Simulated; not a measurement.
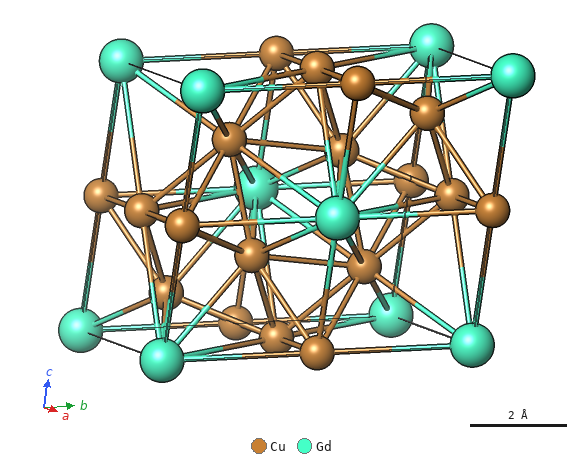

Drawn in the ball-and-stick manner and seen slightly off an axis. The wireframe shows the cell (the run's own, in a reduced setting).

```yaml
crystal:
  lattice:
    - [2.51759, -4.36060, 0.00000]
    - [-2.51759, -4.36060, 4.10134]
    - [-2.51759, -4.36060, -4.10134]
  atoms:
    - { symbol: Cu, position: [0.66660, 0.83335, 0.83335] }
    - { symbol: Cu, position: [0.66660, 0.33335, 0.33335] }
    - { symbol: Cu, position: [0.33330, 0.66670, 0.66670] }
    - { symbol: Cu, position: [0.33330, 0.16670, 0.16670] }
    - { symbol: Cu, position: [0.50000, 0.50000, 0.00000] }
    - { symbol: Cu, position: [0.50000, 0.00000, 0.50000] }
    - { symbol: Cu, position: [0.00000, 0.50000, 0.00000] }
    - { symbol: Cu, position: [0.00000, 0.00000, 0.50000] }
    - { symbol: Cu, position: [0.50000, 0.25000, 0.75000] }
    - { symbol: Cu, position: [0.50000, 0.75000, 0.25000] }
    - { symbol: Gd, position: [0.00000, 0.00000, 0.00000] }
    - { symbol: Gd, position: [0.00000, 0.50000, 0.50000] }
```

The calculation: DFT, PAW plane waves, PBE, with a basis cut at 420 eV, k-points about 0.36 Å⁻¹ apart, Fermi-Dirac smearing of 0.1 eV, collinear spins. The state is ferromagnetic.

Question: Give the Bader charge of each element.

Answer: Gd +1.47 e; Cu -0.33 to -0.27 e.

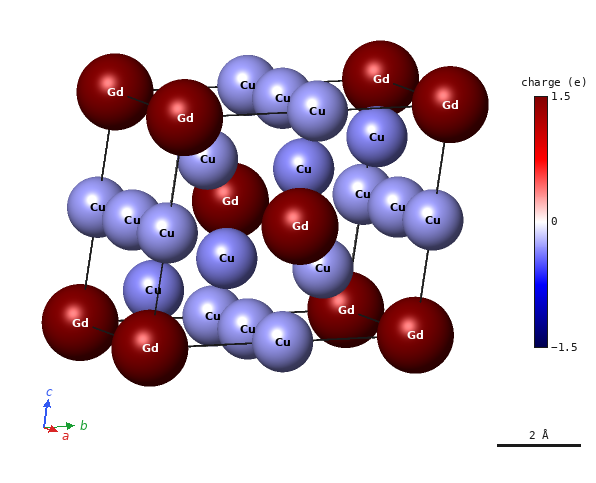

The atoms coloured by those charges.

The picture shows a structure as deposited in the Crystallography Open Database; the geometry isn't optimised. An electronic-structure calculation with the program was run on it.

Run time: the run behind this (12 atoms in its input) needed 7.8 min of wall time on 2 threads (processor not recorded). The program was a development build.
